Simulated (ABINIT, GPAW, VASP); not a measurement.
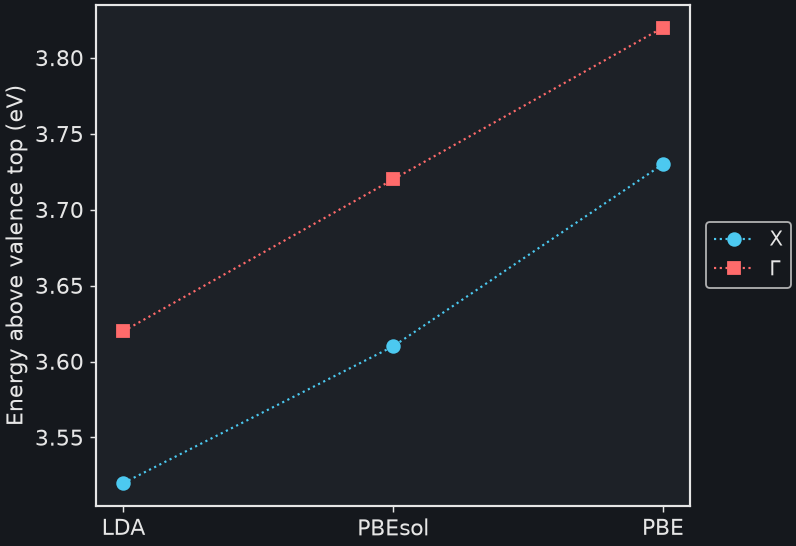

Lowest conduction level at each named k point, counted from the valence-band top at X, by several methods on one cell of fluorite-type HfO2, space group Fm-3m, 3 atoms in the primitive cell; cubic a = 5.115 Å. All runs are without spin-orbit coupling and carry no moments.

| method | program | X (eV) | Γ (eV) |
| --- | --- | --- | --- |
| LDA | VASP | 3.52 | 3.62 |
| PBEsol | ABINIT | 3.61 | 3.72 |
| PBE | VASP | 3.73 | 3.82 |

One method is left out: G0W0@PBE. Predict its row. It was run as: PBE, GPAW PAW data sets (gpaw-data 1.2.1), 6×6×6 k mesh, 600 eV cutoff, Fermi-Dirac smearing of 0.001 eV (GPAW 26.7.0), G0W0 with response cutoff 150 eV, frequency model plasmon pole and response bands 139, extrapolated in the response cutoff.

It starts from PBE, whose row gives 3.73 eV at X in another program. G0W0@PBE gives 5.36 eV at X and 5.61 eV at Γ, which is +1.63 eV from PBE at X.

How do the methods rank at X?

From low to high: LDA 3.52, PBEsol 3.61, PBE 3.73, G0W0@PBE 5.36 eV. Too close to rank are LDA against PBEsol (different programs, potentials, meshes and cutoffs).

Do the methods agree on which of these conduction levels is lowest?

Yes: all put it at X.

Settings. LDA: VASP PAW LDA potentials, release 64 (Hf_pv, O), 10×10×10 k mesh, 520 eV cutoff, Gaussian smearing of 0.02 eV (VASP). PBEsol: JTH PAW PBE v2.0, 12×12×12 k mesh, 626 eV cutoff, Fermi-Dirac smearing of 0.05 eV (ABINIT). PBE: VASP PAW PBE potentials, release 64 (Hf_pv, O), 10×10×10 k mesh, 520 eV cutoff, Gaussian smearing of 0.02 eV (VASP).

These are four of the 17 methods that were run on this cell. The runs come from different programs and meshes, which adds differences of its own. Spin-orbit coupling is left out, which matters for Hf. The usual form of HfO2 is monoclinic (baddeleyite). LDA, GGA and most meta-GGA functionals understate gaps. PBEsol: the PAW data sets were made with another functional. G0W0@PBE: the k mesh is coarse. G0W0@PBE: the quasiparticle gap is taken among the few k points that were corrected. G0W0@PBE: the long-wavelength limit can be off by several per cent where d states take part.

Wall times with 3 atoms in the input: GPAW, 18 min on one thread, on Arm Neoverse V2 or Intel Xeon Platinum 8259CL (Skylake/Cascade Lake). Time covers all that its run computed. The hosts were shared with other jobs, which can slow a run.
